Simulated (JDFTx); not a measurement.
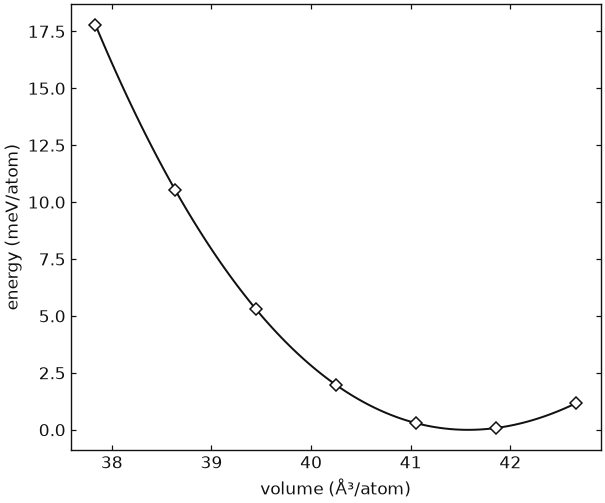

The figure shows the energy against volume for RbBr, space group Fm-3m (No. 225).

Starting cell:
```yaml
crystal:
  lattice:
    - [0.00000, 3.42700, 3.42700]
    - [3.42700, 0.00000, 3.42700]
    - [3.42700, 3.42700, 0.00000]
  atoms:
    - { symbol: Rb, position: [0.00000, 0.00000, 0.00000] }
    - { symbol: Br, position: [0.50000, 0.50000, 0.50000] }
```

Calculation (JDFTx 1.7.0 (patched build)): plane-wave DFT, no spin polarisation; energies at scaled volumes of the given cell, shape and fractions fixed, counted from the fit's minimum, third-order Birch-Murnaghan fit. Level: r2SCAN.

```json
{"setting": "k mesh", "value": "5×5×5"}
{"setting": "occupations", "value": "Fermi–Dirac"}
{"setting": "smearing width", "value": "0.05 eV"}
{"setting": "potentials", "value": "SG15 PBE 1.2"}
{"setting": "wave cutoff", "value": "1088 eV"}
{"setting": "density cutoff", "value": "8708 eV"}
```

Question: What equilibrium volume and bulk modulus follow from the curve?

Answer: A third-order Birch–Murnaghan fit gives V0 = 41.58 Å³/atom, B0 = 14 GPa and B′ = 5.1.

Keep in mind: coarse mesh; metagga forces on grid.
